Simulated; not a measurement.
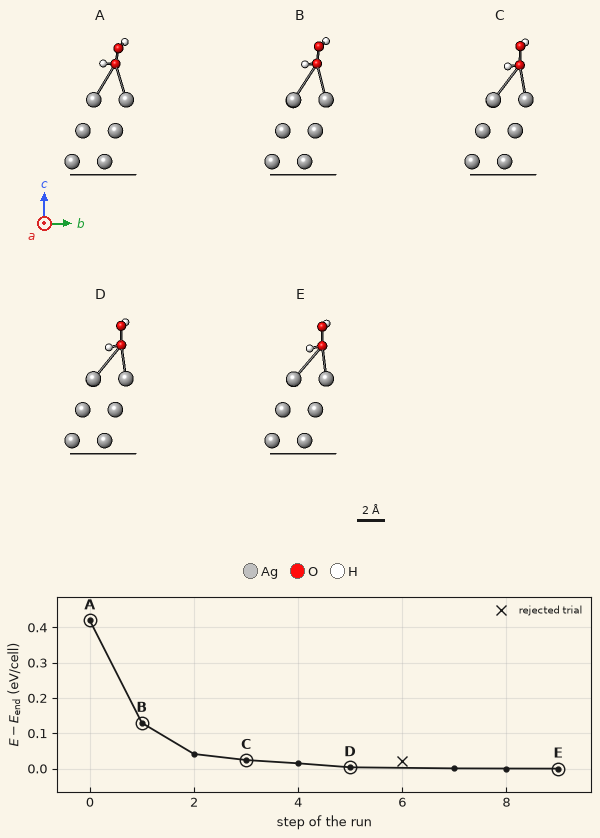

Frames of a constrained relaxation of a slab of composition Ag$_{6}$HO (cut from the Fm-3m phase), marked on the history of the run. A ball-and-stick model of the cell of the calculation, outlined in the plane, without the vacuum (origin shifted), seen along the a axis.

Case: 1 H2O2 a cell, donor, over a hollow Ag-Ag-Ag site. The slab is the (1 1 1) face of Ag with H2O2 on it. 4 atoms are held fixed.

Theory: DFT PBE+D3(BJ), scalar-relativistic, plane waves, PAW.

The input:
```yaml
crystal:
  lattice:
    - [5.7606628201, 0.0, 0.0]
    - [-2.8803314101, 4.9888803449, 0.0]
    - [0.0, 0.0, 24.3850614965]
  atoms:
    - { symbol: Ag, position: [0.3333333333, 0.1666666667, 0.3280697078] }
    - { symbol: Ag, position: [0.3333333333, 0.6666666667, 0.3280697078] }
    - { symbol: Ag, position: [0.8333333333, 0.1666666667, 0.3280697078] }
    - { symbol: Ag, position: [0.8333333333, 0.6666666667, 0.3280697078] }
    - { symbol: Ag, position: [0.6666666667, 0.3333333333, 0.4252131851] }
    - { symbol: Ag, position: [0.6666666667, 0.8333333333, 0.4252131851] }
    - { symbol: Ag, position: [0.1666666667, 0.3333333333, 0.4252131851] }
    - { symbol: Ag, position: [0.1666666667, 0.8333333333, 0.4252131851] }
    - { symbol: Ag, position: [0.0, 0.5, 0.5223971059] }
    - { symbol: Ag, position: [0.0, 0.0, 0.5223971059] }
    - { symbol: Ag, position: [0.5, 0.5, 0.5223971059] }
    - { symbol: Ag, position: [0.5, 0.0, 0.5223971059] }
    - { symbol: O, position: [0.6666666667, 0.8333333333, 0.6355811551] }
    - { symbol: O, position: [0.7772203719, 0.8792139765, 0.6845742651] }
    - { symbol: H, position: [0.5203920622, 0.6437924404, 0.6367047939] }
    - { symbol: H, position: [0.702377619, 0.9769735386, 0.7045373068] }
basis:
  ecutwfc: 420
kpoints:
  mp_grid: { grid: [4, 4, 1] }
hamiltonian:
  xc: pbe
  dispersion: d3bj
scf:
  occupations: { method: gaussian, width: 0.1 }
output:
  forces: true
  eigenvalues: true
  write_density: true
  write_potential: true
  elf: true
  volumetric_format: npy
relax:
  adjacent_minimum: "off"
  f_tol: 0.04
  max_steps: 100
  constraints: [{ sites: [0, 1, 2, 3] }]
efield:
  axis: 3
  dipole_correction: true
  ramp_width: 0.04
```

Run as
```bash
dft run input.yaml --threads 4 --pin off --max-ram 10240MiB --backend cpu --events-out ev --progress --plain --runs-dir out
```

### What happens along the run?

H15 moves most: 0.77 Å at 54° to the normal (−c side). Largest moves by element: H 0.77 Å, O 0.59 Å, Ag 0.05 Å. The cell doesn't change. Some distances before and after: Ag10–O13 3.222 → 2.863 Å, Ag12–O13 3.222 → 2.992 Å, O13–O14 1.317 → 1.484 Å, Ag11–O13 3.222 → 3.384 Å. Bond angles that change, for instance: O13–O14–H16 104.8° → 99.5°, O14–O13–H15 104.8° → 101.5°. After 8 accepted moves (9 points after the start) the energy has fallen by 0.420 eV per cell of the calculation. The largest force component goes from 5.1 to 0.027 eV/Å. The line search rejected the trial step at point 6 of the run, counted from 0. The forces were under the threshold at step 7 (counted from 0), but the run went on from there. From step 0 to 1: H15 moves most (0.16 Å), energy −0.290 eV per cell of the calculation. From step 1 to 3: H15 moves most (0.31 Å), energy −0.105 eV per cell of the calculation. From step 3 to 5: H15 moves most (0.24 Å), energy −20.6 meV per cell of the calculation. From step 5 to 9: H16 moves most (0.15 Å), energy −3.8 meV per cell of the calculation.

| step | E − E(0), meV/atom | largest force component, eV/Å | note |
| --- | --- | --- | --- |
| 0 | 0.00 | 5.1042 |  |
| 1 | -18.15 | 2.1647 |  |
| 2 | -23.65 | 0.5641 |  |
| 3 | -24.72 | 0.5322 |  |
| 4 | -25.30 | 0.4237 |  |
| 5 | -26.01 | 0.2558 |  |
| 6 | -24.81 | 1.1363 | rejected |
| 7 | -26.20 | 0.0304 |  |
| 8 | -26.23 | 0.0740 |  |
| 9 | -26.24 | 0.0274 |  |

Limits of the set-up: the periodic images lie only 5.8 Å apart, so the values are limited by the cell's size.

Run time: the PBE+D3(BJ) relaxation behind this (16 atoms in its input) needed 5.7 min of wall time on 4 threads of Arm Neoverse V1, with a peak memory of 2.5 GiB. The host was shared with other jobs. The program was a development build.
